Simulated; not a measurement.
# Single-point calculation, with input and output: CHF₃

- system: CHF₃ (molecule in a box, 5 atoms in the cell)
- method: DFT PBE+D3(BJ), scalar-relativistic, plane waves, PAW, no spin polarisation

The structure derives from an entry of the Crystallography Open Database. It belongs to a series of runs on one base structure; here: the molecular layer at its places in the relaxed adsorbed structure. Figures and captions count atoms from 1; the log counts them from 0 in places.

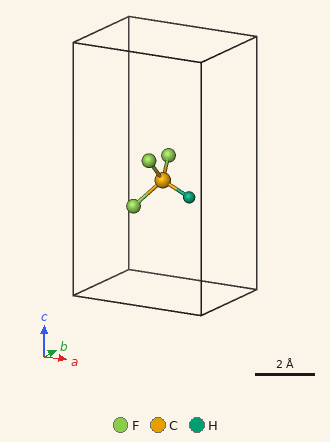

Figure 1. The input geometry (ball-and-stick view of the cell of the calculation, with the vacuum cut short, seen slightly off an axis). An atom can appear more than once, as a periodic image. Near neighbours in the periodic cell (some may lie outside the picture): F has 1 C at 1.34 to 1.40 Å; C has 3 F at 1.34 to 1.40 Å and 1 H at 1.10 Å; H has 1 C at 1.10 Å.

## Input
```yaml
crystal:
  lattice:
    - [6.4475937654, 0.0, 0.0]
    - [-3.2237968827, 5.5837799941, 0.0]
    - [0.0, 0.0, 26.8208478308]
  atoms:
    - { symbol: F, position: [0.6325377222, 0.9099490018, 0.7069078356] }
    - { symbol: C, position: [0.6626911923, 1.0876370667, 0.6765330374] }
    - { symbol: F, position: [0.6365306062, 1.2505019313, 0.7024495901] }
    - { symbol: F, position: [0.4773469328, 0.988566423, 0.6416558971] }
    - { symbol: H, position: [0.8341513635, 1.1673840097, 0.6562169147] }
basis:
  ecutwfc: 420
kpoints:
  mp_grid: { grid: [4, 4, 1] }
hamiltonian:
  xc: pbe
  dispersion: d3bj
scf:
  occupations: { method: gaussian, width: 0.1 }
output:
  forces: true
  eigenvalues: true
  write_density: true
  volumetric_format: npy
efield:
  axis: 3
  dipole_correction: true
  ramp_width: 0.04
```

Hardware: 4 threads of Intel Xeon (Sapphire Rapids), 32 GiB of memory available, shared host.

Run as:
```bash
dft run input.yaml --threads 4 --pin off --max-ram 10240MiB --backend cpu --events-out ev --progress --plain --runs-dir out
```

## Log
```
Engine: dft, x86_64-unknown-linux-gnu
Pseudopotentials: kind: paw
Pseudopotential: F, paw, valence charge 7, recommended cutoff 420 eV (normal), F.paw
Pseudopotential: C, paw, valence charge 4, recommended cutoff 420 eV (normal), C.paw
Pseudopotential: H, paw, valence charge 1, recommended cutoff 420 eV (normal), H.paw
Functional definition: PBE
  parameter kappa = 0.804
  parameter beta = 0.06672455060314922
  exchange = pbe_x(kappa = kappa, mu = beta*pi^2/3)
  correlation = pbe_c(beta = beta)
Crystal: 5 atoms, lattice volume = 965.603 Å³
Basis set: ecut = 420 eV, 18869 PW (Γ), exchange–correlation on 90×90×360 points (8 copies of the dense FFT grid, shifted against one another)
Bands: 18, of which v1, the nominal top of the filled ones, is band 13 counted from 1 (12 counted from 0)
Symmetry: 1 space group operations
Space group: P1 (ITA 1), of the structure as read, at distance tolerance 9.9e-5 Å
k-points: 10 of 16 (time reversal used)
Non-local potential: F, projectors of the file, l = 0: 2, l = 1: 2, l = 2: 1
Non-local potential: C, projectors of the file, l = 0: 2, l = 1: 2, l = 2: 1
Non-local potential: H, projectors of the file, l = 0: 2, l = 1: 1
PAW form: soft (Blöchl's): semilocal exchange-correlation on the pseudo side does not see the compensation charge
PAW one-centre angular grid: F, 110 points (default); XC on 64 Gauss nodes
PAW one-centre angular grid: C, 110 points (default); XC on 64 Gauss nodes
PAW one-centre angular grid: H, 110 points (default); XC on 64 Gauss nodes
Initial density: superposition of atomic densities (neutral atoms: chi_scale 0, normalization atom), corrected by the library's trained network
Initial wavefunctions: pseudopotential atomic-orbital guess
Functional: x = pbe(κ = 0.804, μ = 0.2195149727645171), c = pbe(β = 0.06672455060314922)
SCF iter   1: F=—  HF=-2690.824304 eV  |F-HF|=—  |Δ(HF+E_count)|=         —  Δρ=1.62e-3  dr2=2.64e-2  ethr=1.77e-3  p=-0.042 e·Å  D=-7.95e-3 V/Å  ΔV_dip=0.21 eV  dr2_dipole=2.07e-4  V_vac-E_F(+/−)=5.65/5.44 eV  ⟨swp⟩=7.4  Hψ=1149  notcnv=0
efield: sawtooth ramp at fractional position 0.1543 (placed from the atoms, in the widest stretch of the axis that holds none; the zero of the levels goes with the place), width 0.0400; the density the first Hamiltonian is built on has a dipole p = -0.042 e·Å; the dipole correction subtracts the counter field D = -7.95e-3 V/Å, which shifts the + side's vacuum level by +0.21 eV against the − side's; the planar-averaged density in the ramp window peaks in size at 1.2e-7 e/Å³
preconditioner: auto → Resta (q_TF=auto, 1.494 Å⁻¹)  ε∞=1.2  [insulator: Δε(μ)=8.655 eV  Ē_g=12.909 eV  σ=0.100 eV  W_gap=1.00  n_scr=66 (ndim 8)  ℏωp=5.3 eV  f_vac=0.893  D(μ)=0.00/eV (n_scr^D=0)  ε∞_Penn≈1.2  vacuum switching on, ρ_ref=1.2e-2 e/Å³]
SCF iter   2: F=—  HF=-2690.819183 eV  |F-HF|=—  |Δ(HF+E_count)|=   5.12e-3  Δρ=8.95e-4  dr2=4.04e-3  ethr=1.02e-4  p=-0.065 e·Å  D=-1.22e-2 V/Å  ΔV_dip=0.33 eV  dr2_dipole=3.93e-5  V_vac-E_F(+/−)=5.59/5.26 eV  ⟨swp⟩=2.0  Hψ=384  notcnv=0  defer=4
SCF iter   3: F=—  HF=-2690.819275 eV  |F-HF|=—  |Δ(HF+E_count)|=   9.17e-5  Δρ=2.94e-4  dr2=7.23e-4  ethr=1.55e-5  p=-0.074 e·Å  D=-1.38e-2 V/Å  ΔV_dip=0.37 eV  dr2_dipole=5.52e-6  V_vac-E_F(+/−)=5.60/5.23 eV  ⟨swp⟩=2.0  Hψ=275  notcnv=0  defer=4
SCF iter   4: F=—  HF=-2690.819798 eV  |F-HF|=—  |Δ(HF+E_count)|=   5.23e-4  Δρ=1.17e-4  dr2=1.59e-4  ethr=2.78e-6  p=-0.077 e·Å  D=-1.45e-2 V/Å  ΔV_dip=0.39 eV  dr2_dipole=2.75e-6  V_vac-E_F(+/−)=5.59/5.20 eV  ⟨swp⟩=2.0  Hψ=263  notcnv=0  defer=5
SCF iter   5: F=—  HF=-2690.820042 eV  |F-HF|=—  |Δ(HF+E_count)|=   2.44e-4  Δρ=2.93e-5  dr2=9.56e-6  ethr=6.10e-7  p=-0.080 e·Å  D=-1.51e-2 V/Å  ΔV_dip=0.40 eV  dr2_dipole=7.39e-8  V_vac-E_F(+/−)=5.59/5.18 eV  ⟨swp⟩=2.0  Hψ=289  notcnv=0  defer=6
SCF iter   6: F=—  HF=-2690.819883 eV  |F-HF|=—  |Δ(HF+E_count)|=   1.59e-4  Δρ=1.21e-5  dr2=8.81e-7  ethr=3.68e-8  p=-0.081 e·Å  D=-1.52e-2 V/Å  ΔV_dip=0.41 eV  dr2_dipole=9.42e-9  V_vac-E_F(+/−)=5.59/5.18 eV  ⟨swp⟩=2.0  Hψ=284  notcnv=0  defer=10
SCF iter   7: F=-2690.819887 eV  HF=-2690.819887 eV  |F-HF|=6.14e-8  |Δ(HF+E_count)|=   3.27e-6  Δρ=2.34e-6  dr2=1.99e-8  ethr=3.85e-10  p=-0.081 e·Å  D=-1.52e-2 V/Å  ΔV_dip=0.41 eV  dr2_dipole=1.90e-11  V_vac-E_F(+/−)=5.59/5.18 eV  ⟨swp⟩=15.3  Hψ=1302  notcnv=0
SCF 1 converged in 7 iterations: F = -2690.819887 eV  dr2 = 1.99e-8
  greatest PAW one-centre occupation: 0.933 electrons in one spin orbital (limit 2), on the F atom at site 0 (counted from 0), in its partial waves of l = 0
```

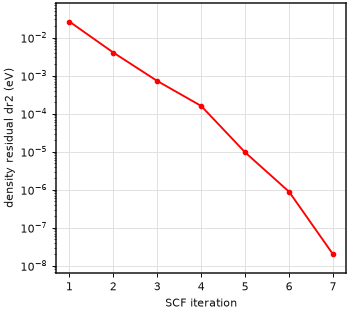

Figure 2. Convergence of the self-consistent field: density residual dr2 against the SCF iteration. The residual falls at every step.

```
SCF converged after 7 iterations
Free energy (F): -2690.819887 eV
Harris-Foulkes:  -2690.819887 eV  (|F-HF|=6.14e-8)
Internal energy: -2690.819887 eV  (E = F + TS)
E sigma→0 (E₀):  -2690.819887 eV
Fermi energy:    -4.956753 eV
Dipole field:    D = -0.015243 V/Å  (p = -0.081343 e·Å, saw-weighted, corrected)
Work function:   Φ+ = 5.5875 eV   Φ− = 5.1787 eV
Levels:          The Fermi level and band energies are counted from a zero that moves with the ramp; work functions are not
--- Per-component energies (eV) ---
  E_band       = -429.660866
  E_kinetic    = 718.004272
  E_local      = -9881.744439  (includes V_loc(G=0)·N_el)
  E_nonlocal   = 247.500135
  E_hartree    = 4532.253468
  E_xc         = -292.909297
  E_vxc        = -373.368771  (∫ρ·V_xc dr)
  E_paw        = -700.590319  (= ΣΔE_a)
  E_vpaw       = -204.641815  (= ΣTr[D̂ρ^β])
  E_aug_tail   = 0.004787  (compensation charges beyond the density's cutoff)
  E_efield     = 0.000620  (sawtooth field / dipole correction)
  E_vefield    = 0.078148  (∫n·V_field dr)
  E_ewald      = 2686.711540
  E_disp       = -0.050654  (pairwise vdW)
  E_smearing   = -0.000000  (= −TS)
  E_closure    = 0.000000  (closes the sum)
  Σ components = -2690.819887   (vs F -2690.819887, Δ=0.00e0)
--- Forces (eV/Å), atoms counted from 1 ---
  atom   1  F      0.18040545     0.02959275     0.13438287
  atom   2  C     -0.83323519    -0.54064251    -0.99082149
  atom   3  F      0.09933745     0.15456033     0.13029691
  atom   4  F      0.58184195     0.36506726     0.50553823
  atom   5  H     -0.02837513    -0.00859203     0.22064935
  max |Σ_I F_I| component: 4.59e-5 eV/Å
--- Band table (eV; the first three rows and the last of 10) ---
  k-point 0: bands = ["-32.7625", "-30.7722", "-30.1464", "-17.5864", "-14.5419", "-14.3828", "-14.1521", "-10.9367", "-10.9256", "-10.1124", "-9.8703", "-9.3899", "-9.2487", "-0.6795", "0.0746", "0.3889", "0.8371", "0.9468"]
  k-point 1: bands = ["-32.7624", "-30.7726", "-30.1464", "-17.5844", "-14.5387", "-14.3872", "-14.1501", "-10.9347", "-10.9279", "-10.1250", "-9.8688", "-9.3918", "-9.2444", "-0.4291", "0.3516", "0.6851", "1.1165", "1.1767"]
  k-point 2: bands = ["-32.7622", "-30.7729", "-30.1463", "-17.5825", "-14.5354", "-14.3918", "-14.1483", "-10.9318", "-10.9311", "-10.1376", "-9.8673", "-9.3936", "-9.2401", "0.1432", "0.4203", "1.0672", "1.3789", "1.5512"]
  k-point 9: bands = ["-32.7622", "-30.7729", "-30.1463", "-17.5825", "-14.5354", "-14.3918", "-14.1484", "-10.9318", "-10.9315", "-10.1373", "-9.8675", "-9.3936", "-9.2387", "0.1289", "0.4389", "1.0637", "1.3780", "1.5481"]
```

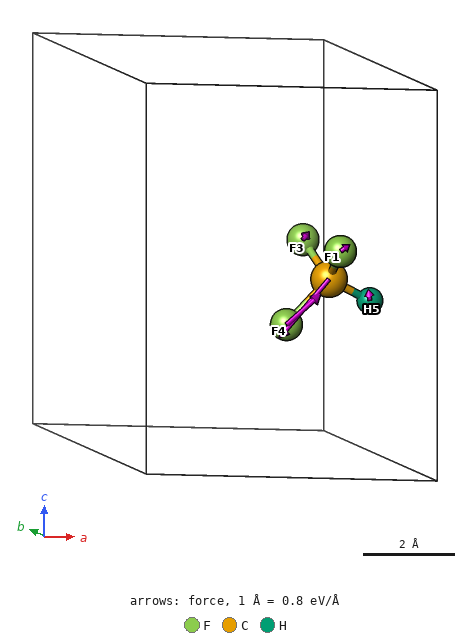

Figure 3. Forces on the atoms as pink arrows (ball-and-stick view of the cell of the calculation, with the vacuum cut short, seen slightly off an axis; atoms are numbered from 1 in the order of the input). The largest act on C2 (1.40 eV/Å); F4 (0.85 eV/Å). The geometry is not a stationary point of this energy.

## Summary

- outcome: converged
- electrons treated: 26
- free energy: −2690.8199 eV
- Fermi energy: −4.957 eV
- gap on the k-point mesh: 8.55 eV
- largest force (length of the vector): 1.403 eV/Å
- wall time: 3.3 s (CPU time 13 s)
- peak memory: 1.1 GiB
